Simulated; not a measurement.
The calculation's input:

```
crystal:
  lattice:
    - [4.9764658027, 0.0, 0.0]
    - [0.0, 4.9764658027, 0.0]
    - [0.0, 0.0, 20.4094403098]
  atoms:
    - { symbol: Ni, position: [0.25, 0.25, 0.195987736], spin: 0.85 }
    - { symbol: Ni, position: [0.25, 0.75, 0.195987736], spin: 0.85 }
    - { symbol: Ni, position: [0.75, 0.25, 0.195987736], spin: 0.85 }
    - { symbol: Ni, position: [0.75, 0.75, 0.195987736], spin: 0.85 }
    - { symbol: Ni, position: [0.0, 0.0, 0.2795145679], spin: 0.76 }
    - { symbol: Ni, position: [0.0, 0.5, 0.2795145679], spin: 0.76 }
    - { symbol: Ni, position: [0.5, 0.0, 0.2795145679], spin: 0.76 }
    - { symbol: Ni, position: [0.5, 0.5, 0.2795145679], spin: 0.76 }
    - { symbol: Ni, position: [0.25, 0.25, 0.3630398579], spin: 0.85 }
    - { symbol: Ni, position: [0.25, 0.75, 0.3630398579], spin: 0.85 }
    - { symbol: Ni, position: [0.75, 0.25, 0.3630398579], spin: 0.85 }
    - { symbol: Ni, position: [0.75, 0.75, 0.3630398579], spin: 0.85 }
    - { symbol: O, position: [0.3333333333, 0.3333333333, 0.4419249216], spin: 2.0 }
basis:
  ecutwfc: 420
kpoints:
  mp_grid: { grid: [6, 6, 1] }
hamiltonian:
  xc: pbe
  pseudopotentials: { kind: paw, paw: { folder: soft_1 } }
scf:
  occupations: { method: gaussian, width: 0.1 }
output:
  forces: true
  eigenvalues: true
  populations: true
  write_density: true
  write_potential: true
  elf: true
  volumetric_format: npy
magnetization:
  spin_polarized: true
efield:
  axis: 3
  dipole_correction: true
  ramp_width: 0.04
```

Run with:

```sh
dft run input.yaml --threads 8 --pin off --max-ram 22528MiB --backend cpu --events-out ev --progress --plain --runs-dir out
```

A point of a scan over the structure, not its minimum; not relaxed (largest force 1.5 eV/Å); the SCF solution may not be the lowest one; PAW files of the earlier set (soft_1); spin-polarised.

These are results of an electronic-structure code, DFT PBE, scalar-relativistic, plane waves, PAW, not measurements.

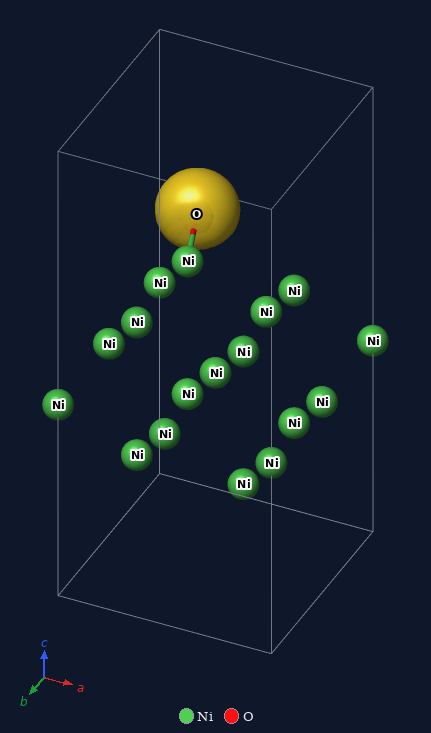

Ni$_{12}$O (slab). Isosurface of the ELF at 0.7 (yellow), seen at an oblique angle. Only the valence region is drawn (cores and ρ < 0.01 e/Å³ removed). Sticks mark near contacts.

Q: Describe the localisation domains.

A: The surface consists of one region wrapped around O (its valence shell), counted in one cell of 13 atoms. Counts are for one cell; the picture repeats the cell along the surface.

Values along some short contacts:
Ni–O (1.71 Å): the ELF peaks at about 0.80 in the valence shell of O, 0.5 Å from its nucleus, and is about 0.30 at the midpoint; no shared electron pair shows on this line.

Timing: the PBE single point behind this (13 atoms in its input) took 1.9 min on 8 threads of Arm Neoverse N1, with a peak memory of 3.3 GiB. The host was shared with other jobs. The program was a development build.
